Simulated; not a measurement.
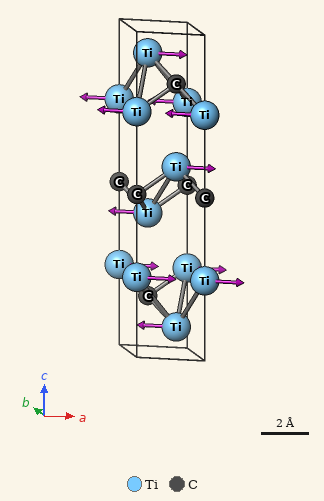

One vibrational mode of a crystal of Ti2C at the zone centre. The purple arrows are the displacements of the atoms (eigenvector over the root of the mass), of arbitrary overall length and sign. Style: ball-and-stick. Shown: the conventional cell (3 times the calculation's cell), slightly off an axis. Lengths and directions refer to the drawn axes.

Method: DFT PBEsol, scalar-relativistic, plane waves, PAW.

Input
```yaml
crystal:
  lattice:
    - [1.5266989114, 0.8814400274, 4.7828928204]
    - [-1.5266989114, 0.8814400274, 4.7828928204]
    - [0.0, -1.7628800549, 4.7828928204]
  atoms:
    - { symbol: Ti, position: [0.2457685062, 0.2457685062, 0.2457685062] }
    - { symbol: Ti, position: [0.7542314938, 0.7542314938, 0.7542314938] }
    - { symbol: C, position: [0.5, 0.5, 0.5] }
basis:
  ecutwfc: 420
kpoints:
  mp_grid: { grid: [18, 18, 18] }
hamiltonian:
  xc: pbesol
scf:
  occupations: { method: fermi_dirac, width: 0.15 }
output:
  eigenvalues: true
phonons:
  method: dfpt
  eigenvectors: true
```

Command:
```bash
dft run input.yaml --threads 1 --pin off --max-ram 3072MiB --backend cpu --events-out ev --progress --plain --runs-dir out
```

The frequencies depend somewhat on the k-mesh and the smearing.

**Describe the mode and give its frequency.**

This is the E_g mode (doubly degenerate; one member of the set is drawn) at 270 cm⁻¹, the lowest optical level, Raman-active by symmetry. The C atoms stay at rest; atoms of one kind move against one another, with no net shift of their sublattice.

Limits of the set-up: without a dispersion correction the spacing of layers or molecules that only dispersion holds together is unreliable.
